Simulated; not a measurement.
A structure file:

```
CELL_PARAMETERS angstrom
5.03870 0.00000 0.00000
0.00000 10.74971 0.00000
-2.51935 0.00000 4.36364
ATOMIC_POSITIONS crystal
Si 0.00000 0.10056 0.50000
Si 0.00000 0.61452 0.50000
Si 0.50000 0.95715 0.50000
Si 0.50000 0.44320 0.50000
Si 0.50000 0.27188 0.00000
Si 0.50000 0.78584 0.00000
O 0.41561 0.87149 0.20780
O 0.41561 0.35754 0.20780
O 0.20780 0.01490 0.41561
O 0.20780 0.52886 0.41561
O 0.20780 0.18622 0.79220
O 0.20780 0.70018 0.79220
O 0.58439 0.87149 0.79220
O 0.58439 0.35754 0.79220
O 0.79220 0.01490 0.58439
O 0.79220 0.52886 0.58439
O 0.79220 0.18622 0.20780
O 0.79220 0.70018 0.20780
```

> Work out the structure from the coordinates.

The compound is SiO₂. Space group P2 (No. 3), lattice primitive monoclinic. Cell content 6 Si, 12 O; Z = 6. The Si atoms are each bonded to four O in a distorted tetrahedral arrangement at 1.45 to 1.60 Å. The O atoms are each bonded to two Si in a bent arrangement at 1.45 to 1.60 Å. The bonds build a three-dimensional framework.

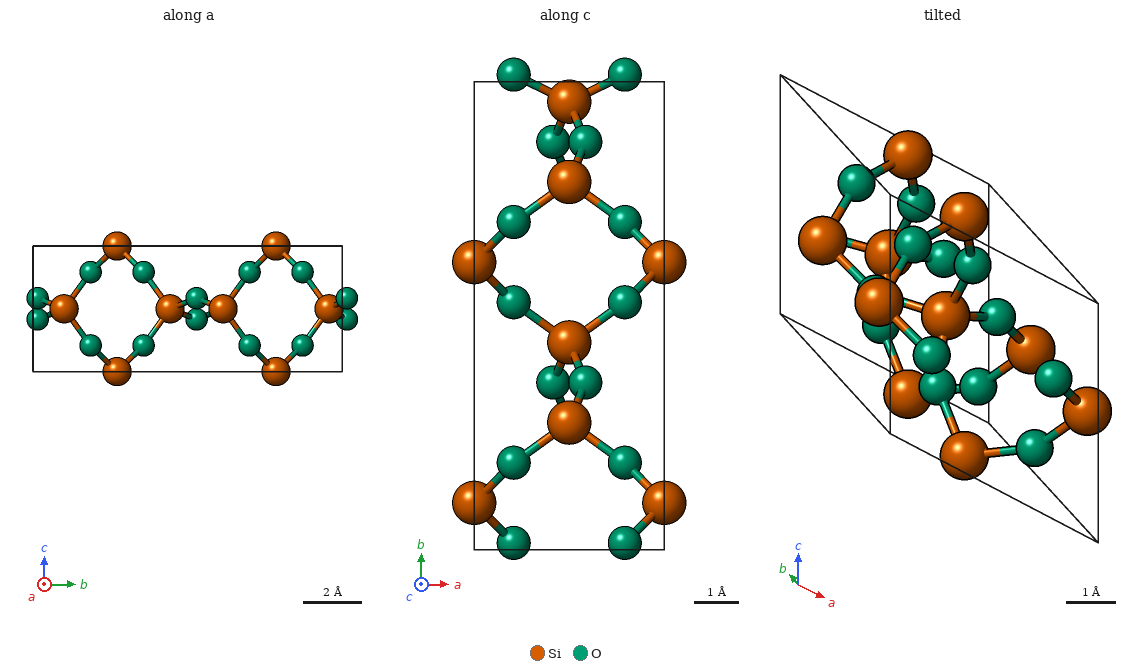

We look at a ball-and-stick model of the crystal along the a axis, along the c axis and slightly off an axis. Thin lines show the conventional unit cell, with boundary atoms drawn in all their periodic places.

The starting point was a structure listed in the Materials Project. The cell was then strained or its atoms displaced on purpose. An electronic-structure calculation with the program was run on it.

At this level of theory the run's own cell isn't at rest (compressed, at 7 GPa and force components up to 8.8 eV/Å), so its distances can differ from those at equilibrium, the more so the softer the solid.

Timing: the LDA single point behind this (18 atoms in its input) needed 5.7 s of wall time on 2 threads of AMD EPYC 9R45 (Zen 5), with a peak memory of 0.66 GiB. Command: `dft run input.yaml --threads 2 --pin off --max-ram 5120MiB --backend cpu --events-out ev --progress --plain --runs-dir out`. The host was shared with other jobs. The program was a development build.
